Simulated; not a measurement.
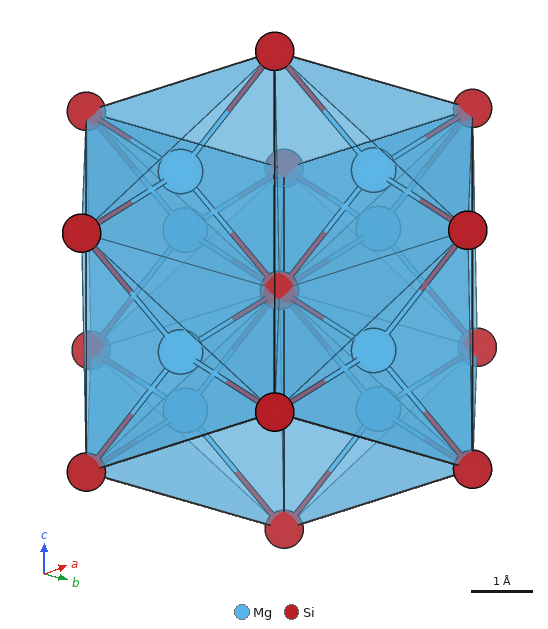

Polyhedral drawing of the structure, looking from a general direction. The box is the conventional unit cell; atoms on or close to its faces, edges and corners are drawn wherever they repeat. Some neighbours outside the box are added.

Characterise what is shown.

- The structure is one of Mg2Si.
- The structure has I4/mmm (No. 139) symmetry and a body-centred tetragonal lattice.
- The cell has 6 atoms, namely 4 Mg, 2 Si.
- The polyhedra are MgSi4 tetrahedra; they share corners and edges.
- The Mg atoms are each bonded to four Si in a tetrahedral arrangement at about 2.7 Å. Around each Si lie eight Mg in a cubic arrangement at about 2.7 Å.
- The bonds build a three-dimensional framework.

The cell started as a structure as deposited in the Crystallography Open Database. The cell was then strained or its atoms displaced on purpose. The program was used for an electronic-structure calculation on it.

Timing: the run behind this (3 atoms in its input) took 4 s of wall time on one thread of Arm Neoverse V2, with a peak memory of 0.37 GiB. The host was shared, and the program was a development build.
